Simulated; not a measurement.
**Two runs on TaW**

System: TaW (P2/m, 2 atoms in the cell).
Method of the first run: Kohn-Sham DFT of a periodic cell, PBEsol, built-in PAW, no spin polarisation.

The structure derives from a Materials Project entry. Text and figures count atoms from 1; the logs count them from 0 in places.

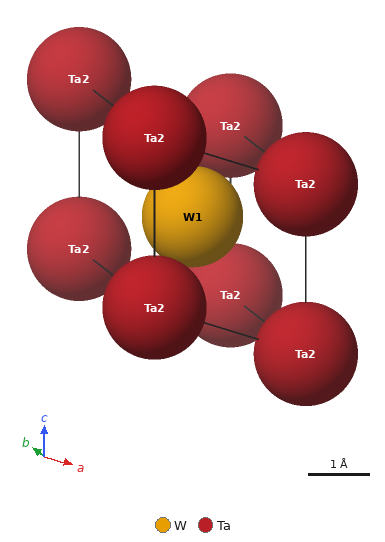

The structure as given in the input (spheres-only view of the cell of the calculation, set on other vectors, seen slightly off an axis; atoms are numbered from 1 in the order of the input).

**The input, the first run**
```yaml
crystal:
  lattice:
    - [1.6602693, -2.3393080758, 0.0]
    - [1.56798828, 2.2747429242, 0.0]
    - [0.0, 0.0, 4.52139841]
  atoms:
    - { symbol: W, position: [0.5, 0.5, 0.5] }
    - { symbol: Ta, position: [0.0, 0.0, 0.0] }
hamiltonian:
  xc: pbesol
  pseudopotentials: { kind: paw }
kpoints:
  mp_grid: { grid: [8, 9, 5] }
scf:
  occupations: { method: fermi_dirac, width: 0.05 }
output:
  forces: true
  stress: true
  eigenvalues: true
  write_density: true
  write_potential: true
  elf: true
  volumetric_format: npy
```

Launched with:
```bash
dft run input.yaml --threads 2 --pin off --max-ram 5632MiB --backend cpu --events-out ev --progress --plain --runs-dir out
```

Hardware: 2 threads of Arm Neoverse V2, 24 GiB of memory available, shared host.

**Output, shortened to warnings, some set-up lines, iterations and results (the first run)**
```
Basis set: ecut = 420 eV, 651 PW (Γ), exchange–correlation on 40×40×64 points (8 copies of the dense FFT grid, shifted against one another)
Symmetry: 4 space group operations
k-points: 111 of 360
Initial density: superposition of atomic densities (neutral atoms: chi_scale 0, normalization atom), corrected by the library's trained network
[...]
SCF iter   1: F=—  HF=-20063.165514 eV  |F-HF|=—  |Δ(HF+E_count)|=         —  Δρ=5.23e-3  dr2=1.05e-2  ethr=1.77e-3  ⟨swp⟩=5.5  Hψ=8703  notcnv=0
SCF iter   2: F=—  HF=-20063.164848 eV  |F-HF|=—  |Δ(HF+E_count)|=   6.66e-4  Δρ=3.27e-3  dr2=5.72e-3  ethr=3.90e-5  ⟨swp⟩=1.8  Hψ=3186  notcnv=0
SCF iter   3: F=—  HF=-20063.163618 eV  |F-HF|=—  |Δ(HF+E_count)|=   1.23e-3  Δρ=4.81e-4  dr2=1.25e-4  ethr=2.12e-5  ⟨swp⟩=2.1  Hψ=2511  notcnv=0
SCF iter   4: F=—  HF=-20063.163589 eV  |F-HF|=—  |Δ(HF+E_count)|=   2.90e-5  Δρ=1.20e-4  dr2=5.75e-6  ethr=4.63e-7  ⟨swp⟩=2.1  Hψ=2835  notcnv=0
SCF iter   5: F=—  HF=-20063.163589 eV  |F-HF|=—  |Δ(HF+E_count)|=   3.06e-7  Δρ=2.90e-5  dr2=2.36e-7  ethr=2.13e-8  ⟨swp⟩=1.6  Hψ=2344  notcnv=0
SCF iter   6: F=-20063.163589 eV  HF=-20063.163589 eV  |F-HF|=4.55e-9  |Δ(HF+E_count)|=   1.95e-8  Δρ=5.48e-6  dr2=7.96e-9  ethr=3.70e-10  ⟨swp⟩=9.4  Hψ=11875  notcnv=0
SCF 1 converged in 6 iterations: F = -20063.163589 eV  dr2 = 7.96e-9
SCF converged after 6 iterations
Free energy (F): -20063.163589 eV
Harris-Foulkes:  -20063.163589 eV  (|F-HF|=4.55e-9)
Internal energy: -20063.150067 eV  (E = F + TS)
E sigma→0 (E₀):  -20063.156828 eV
Entropy (-TS):   -0.013522 eV (-6.761 meV/atom)
Fermi energy:    20.177487 eV
--- Per-component energies (eV) ---
  E_band       = -189.320646
  E_kinetic    = 816.070899
  E_local      = -1160.224817  (includes V_loc(G=0)·N_el)
  E_nonlocal   = 21.321641
  E_hartree    = 409.240453
  E_xc         = -482.069649
  E_vxc        = -442.286929  (∫ρ·V_xc dr)
  E_paw        = -16708.871148  (= ΣΔE_a)
  E_vpaw       = -242.682427  (= ΣTr[D̂ρ^β])
  E_aug_tail   = 0.000080  (compensation charges beyond the density's cutoff)
  E_ewald      = -2959.052965
  E_core_change = 0.435439  (= ΣΔE_core)
  E_smearing   = -0.013522  (= −TS)
  E_closure    = -0.000000  (closes the sum)
  Σ components = -20063.163589   (vs F -20063.163589, Δ=0.00e0)
--- Forces (eV/Å), atoms counted from 1 ---
  atom   1  W      0.00000000     0.00000000     0.00000000
  atom   2  Ta     0.00000000     0.00000000     0.00000000
  max |Σ_I F_I| component: 0.00e0 eV/Å
--- Stress (GPa, compression-positive) ---
       -4.285119       3.042048       0.000000
        3.042049      -4.680329      -0.000000
        0.000000      -0.000000      -4.181316
  P = ⅓ Tr σ = -4.3823 GPa (-43.823 kbar)
```

The input of the second run differs as follows (lines with − go, lines with + come):
```diff
-    - [1.6602693, -2.3393080758, 0.0]
-    - [1.56798828, 2.2747429242, 0.0]
+    - [1.61412879, -2.3070255, 0.0]
+    - [1.61412879, 2.3070255, 0.0]
-  mp_grid: { grid: [8, 9, 5] }
+  mp_grid: { grid: [8, 8, 5] }
```

Predict how the results change.

With the same functional and potentials, the second run lies 12.2 meV per atom lower (other lines of the input change too). The pressure goes from −4.38 to −4.72 GPa. The number of SCF iterations is the same. The irreducible k-points go from 111 to 63. The plane waves at Γ go from 651 to 649.

**Output, shortened to warnings, some set-up lines, iterations and results (the second run)**
```
Basis set: ecut = 420 eV, 649 PW (Γ), exchange–correlation on 40×40×64 points (8 copies of the dense FFT grid, shifted against one another)
Symmetry: 8 space group operations
k-points: 63 of 320
Initial density: superposition of atomic densities (neutral atoms: chi_scale 0, normalization atom), corrected by the library's trained network
[...]
SCF iter   1: F=—  HF=-20063.189461 eV  |F-HF|=—  |Δ(HF+E_count)|=         —  Δρ=4.62e-3  dr2=9.86e-3  ethr=1.77e-3  ⟨swp⟩=5.5  Hψ=4917  notcnv=0
SCF iter   2: F=—  HF=-20063.189124 eV  |F-HF|=—  |Δ(HF+E_count)|=   3.37e-4  Δρ=2.99e-3  dr2=5.81e-3  ethr=3.65e-5  ⟨swp⟩=1.8  Hψ=1808  notcnv=0
SCF iter   3: F=—  HF=-20063.188001 eV  |F-HF|=—  |Δ(HF+E_count)|=   1.12e-3  Δρ=5.33e-4  dr2=1.56e-4  ethr=2.15e-5  ⟨swp⟩=2.2  Hψ=1382  notcnv=0
SCF iter   4: F=—  HF=-20063.187965 eV  |F-HF|=—  |Δ(HF+E_count)|=   3.69e-5  Δρ=1.20e-4  dr2=4.87e-6  ethr=5.76e-7  ⟨swp⟩=2.1  Hψ=1571  notcnv=0
SCF iter   5: F=—  HF=-20063.187965 eV  |F-HF|=—  |Δ(HF+E_count)|=   3.01e-7  Δρ=2.58e-5  dr2=2.05e-7  ethr=1.80e-8  ⟨swp⟩=1.3  Hψ=1309  notcnv=0
SCF iter   6: F=-20063.187965 eV  HF=-20063.187965 eV  |F-HF|=3.90e-9  |Δ(HF+E_count)|=   1.70e-8  Δρ=4.73e-6  dr2=6.25e-9  ethr=3.70e-10  ⟨swp⟩=9.1  Hψ=6563  notcnv=0
SCF 1 converged in 6 iterations: F = -20063.187965 eV  dr2 = 6.25e-9
SCF converged after 6 iterations
Free energy (F): -20063.187965 eV
Harris-Foulkes:  -20063.187965 eV  (|F-HF|=3.90e-9)
Internal energy: -20063.178012 eV  (E = F + TS)
E sigma→0 (E₀):  -20063.182989 eV
Entropy (-TS):   -0.009953 eV (-4.976 meV/atom)
Fermi energy:    20.186375 eV
--- Per-component energies (eV) ---
  E_band       = -189.646580
  E_kinetic    = 815.972303
  E_local      = -1159.679566  (includes V_loc(G=0)·N_el)
  E_nonlocal   = 21.223892
  E_hartree    = 408.875575
  E_xc         = -482.043274
  E_vxc        = -442.249935  (∫ρ·V_xc dr)
  E_paw        = -16708.848367  (= ΣΔE_a)
  E_vpaw       = -242.664619  (= ΣTr[D̂ρ^β])
  E_aug_tail   = 0.000076  (compensation charges beyond the density's cutoff)
  E_ewald      = -2959.114090
  E_core_change = 0.435439  (= ΣΔE_core)
  E_smearing   = -0.009953  (= −TS)
  E_closure    = 0.000000  (closes the sum)
  Σ components = -20063.187965   (vs F -20063.187965, Δ=0.00e0)
--- Forces (eV/Å), atoms counted from 1 ---
  atom   1  W     -0.00000000     0.00000000     0.00000000
  atom   2  Ta     0.00000000     0.00000000     0.00000000
  max |Σ_I F_I| component: 6.11e-30 eV/Å
--- Stress (GPa, compression-positive) ---
       -4.953944       0.000000       0.000000
        0.000000      -5.453134       0.000000
        0.000000       0.000000      -3.765132
  P = ⅓ Tr σ = -4.7241 GPa (-47.241 kbar)
```

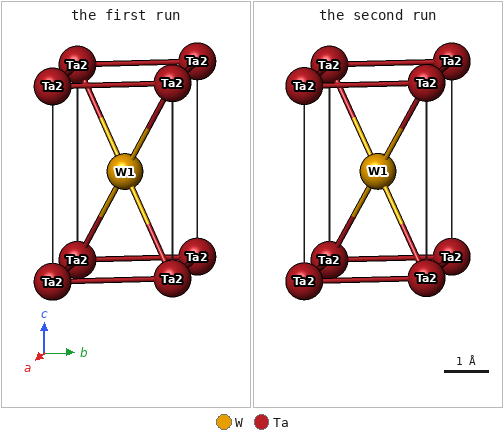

The two input geometries at one scale (ball-and-stick view of the cell of the calculation, seen slightly off an axis). The atoms keep their places relative to the cell (all moves are under 0.005 Å). The drawn cell changes at constant volume: a 2.869 → 2.816 Å (−1.8 %), b 2.763 → 2.816 Å (+1.9 %), c stays at 4.521 Å. Among the contacts that change: W1–W1 2.869 → 2.816 Å, Ta2–Ta2 2.869 → 2.816 Å.

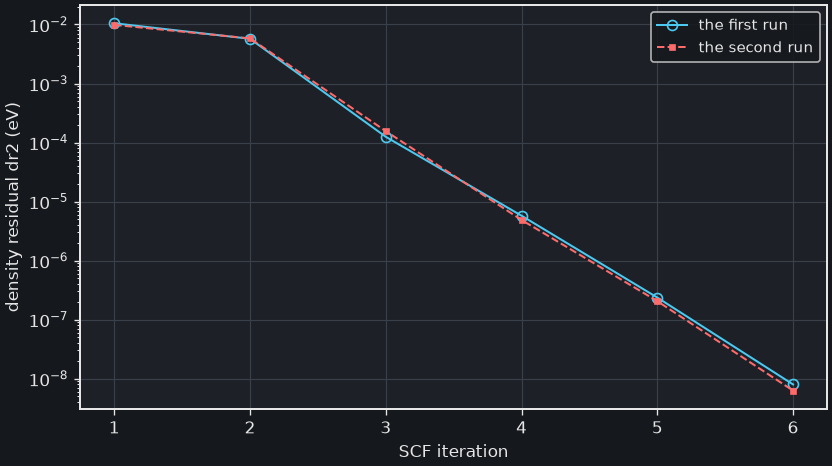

Convergence of the two runs: density residual dr2 against the SCF iteration. The first run takes 6 iterations in all, and the second run takes 6.

**The two runs side by side**

| quantity | the first run | the second run |
| --- | --- | --- |
| outcome | converged | converged |
| free energy per atom (eV) | −10031.5818 | −10031.5940 |
| energy per atom, smearing taken to zero (eV) | −10031.5784 | −10031.5915 |
| gap on the mesh (eV) | 0.00 | 0.00 |
| pressure (GPa) | −4.38 | −4.72 |
| volume per atom (Å³) | 16.83 | 16.84 |
| largest force (eV/Å) | 0.000 | 0.000 |
| SCF iterations | 6 | 6 |
| irreducible k-points | 111 | 63 |
| plane waves at Γ | 651 | 649 |
| wall time (shared host) | 2 s | 1.3 s |

For both runs: Spin–orbit coupling is left out, which matters for Ta and W.
